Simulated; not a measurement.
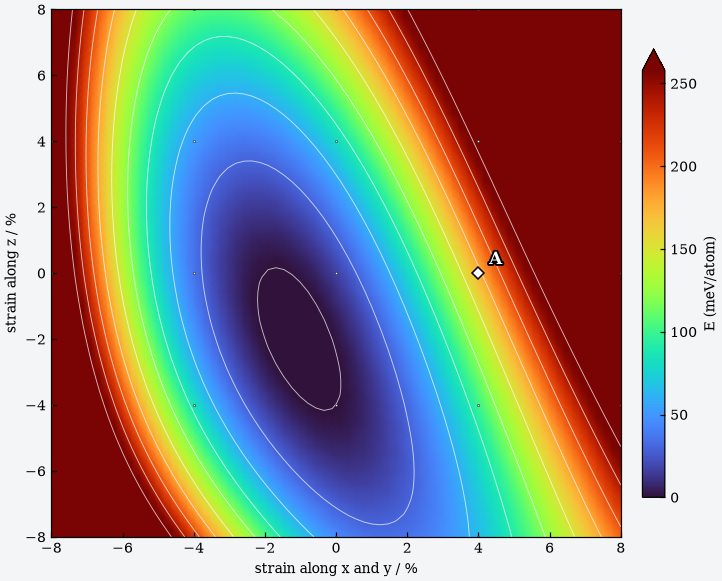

Pt (P6_3/mmc, No. 194; 2 atoms in the cell). The cell is strained homogeneously, by one strain along x and y and another along z, with fractional coordinates fixed (x along [1 0 0], z along [0 0 1] of the conventional cell). First axis: strain along x and y. Second axis: strain along z. The grid has 5 × 5 points. Points are written as (first, second). All energies are given in meV/atom relative to the lowest grid point. The reference cell is the one listed in the database, not relaxed at this level. Theory: DFT PBEsol, scalar-relativistic, plane waves, PAW. Settings: cutoff 420 eV, k-mesh 18×18×10 in the order of the run's cell vectors, gaussian smearing 0.15 eV, no spin polarisation.

The picture shows a smooth colour map with a few white contour lines, dots at the grid points, one colour for all values above the top of the scale, the point A. Between grid points the surface is interpolated.

### Which way does the force act at A, and how strong is it?

A, at (4 %, 0 %), is not a stationary point. The computed force is 55 meV/atom for each 1 % towards smaller values of strain along x and y and 23 meV/atom for each 1 % towards smaller values of strain along z.
